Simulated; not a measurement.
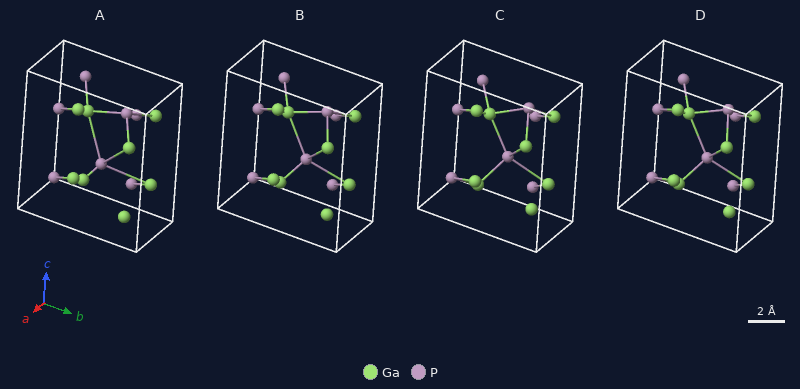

4 geometries from one relaxation of a defect cell of composition Ga₈P₇ (started half-way along a vacancy jump, in the symmetry of that start), in shuffled order. Style: ball-and-stick. Shown: the cell of the calculation, slightly off an axis.

The calculation used an electronic-structure code, DFT PBE, scalar-relativistic, plane waves, PAW. (plane-wave cutoff 420 eV; k-point mesh 4 × 4 × 4; occupations gaussian; smearing width 0.05 eV; no spin polarisation; atoms relaxed in a fixed cell; force threshold 0.02 eV/Å; at most 60 steps)

**Put them in the order of the run, from the start to the converged end.**

A, B, D, C. They are steps 0, 2, 3, 7, at +17.702 eV per cell of the calculation, +1.121 eV per cell of the calculation, +0.165 eV per cell of the calculation relative to the last. The atom that moves furthest is a Ga atom (0.60 Å roughly along [0 2 3]). By element the largest moves are Ga 0.60 Å, P 0.55 Å. The cell doesn't change. Some distances before and after: Ga–P 1.380 → 2.319 Å, Ga–P 3.072 → 2.624 Å, Ga–P 3.080 → 2.854 Å, Ga–P 2.392 → 2.561 Å. Among the angles between lasting bonds that change: P–Ga–P 109.8° → 84.6°, Ga–P–Ga 109.8° → 133.3°, Ga–P–Ga 109.2° → 89.7°. Over 7 geometry steps the energy falls by 17.702 eV per cell of the calculation. Largest force component: 47 eV/Å at the start, 0.014 eV/Å at the end. The run took 3.5 min on 4 threads of Arm Neoverse V2, on a shared host, peak memory 1.2 GiB.

Limits of the set-up: the periodic images lie only 7.5 Å apart, so the values are limited by the cell's size.
